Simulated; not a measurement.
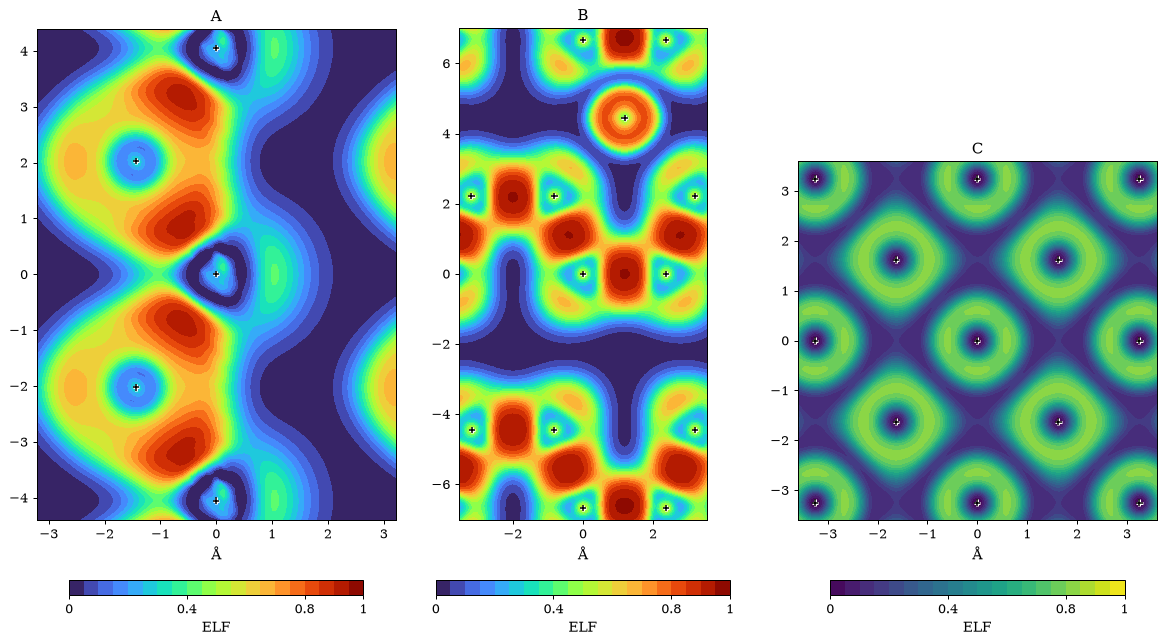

The ELF of 3 systems, each on a plane through atoms (crosses mark nuclei in the plane).

The calculation used an electronic-structure code, DFT PBE, scalar-relativistic, plane waves, PAW.

System 1: ZrN, the (011) plane of the calculation cell. Space group Fm-3m; a cell that goes back to a database of computed crystals (as listed there, or changed since), not necessarily the ambient phase.

System 2: Si16F (cell with a defect), the (011) plane of the calculation cell. The program warned that a starting moment wasn't kept; spin-polarised, but the moments vanished.

```
Si F
1.0
     0.00000    0.00000    6.36502
    -3.85128    6.67061    0.00000
    -3.85128   -6.67061    0.00000
Si F
16 1
Direct
  0.06436 0.16656 0.33313
  0.06358 0.66667 0.33333
  0.06436 0.16656 0.83344
  0.06436 0.66687 0.83344
  0.56418 0.83251 0.16749
  0.56418 0.33498 0.16749
  0.56418 0.83251 0.66502
  0.56572 0.33333 0.66667
  0.43564 0.16656 0.33313
  0.43642 0.66667 0.33333
  0.43564 0.16656 0.83344
  0.43564 0.66687 0.83344
  0.93582 0.83251 0.16749
  0.93582 0.33498 0.16749
  0.93582 0.83251 0.66502
  0.93428 0.33333 0.66667
  0.25000 0.00000 0.00000
```

System 3: AlAs, the (011) plane of the conventional cell. Space group F-43m; a cell that goes back to a database of computed crystals (as listed there, or changed since), not necessarily the ambient phase.

```
Al As
1.0
     5.72791    0.00000    0.00000
     0.00000    0.00000   -5.72791
     0.00000    5.72791    0.00000
Al As
4 4
Direct
  0.50000 0.50000 0.00000
  0.00000 0.50000 0.50000
  0.00000 0.00000 0.00000
  0.50000 0.00000 0.50000
  0.75000 0.75000 0.25000
  0.25000 0.75000 0.75000
  0.25000 0.25000 0.25000
  0.75000 0.25000 0.75000
```

**Which map belongs to which system?**

Panel A is system 3, AlAs: the plane holds Al and As. Al–As (2.48 Å): the ELF peaks at about 0.90 between the atoms; a covalent bond. Panel B is system 2, Si16F: the plane holds Si and F. Si–Si (2.35 Å): the ELF peaks at about 0.95 between the atoms. Panel C is system 1, ZrN: the plane holds Zr and N. Zr–N (2.30 Å): the ELF peaks at about 0.80 in the valence shell of N, 0.7 Å from its nucleus, and drops to about 0.15 between the two atoms; no localised pair shows between them.

Wall-clock times: PBE cell relaxation (2 atoms), 2 s on 4 threads of Arm Neoverse V2; PBE single point (16 atoms), 7.6 s on 4 threads of AMD EPYC 7B13 (Zen 3); PBE relaxation (17 atoms), 27 s on 4 threads of Intel Xeon Platinum 8581C (Emerald Rapids). Launch command of the longest: `dft run input.yaml --threads 4 --pin off --max-ram 10240MiB --backend cpu --events-out ev --progress --plain --runs-dir out`. The times give a sense of scale, and aren't a controlled comparison. The hosts were shared with other jobs. The program was a development build.
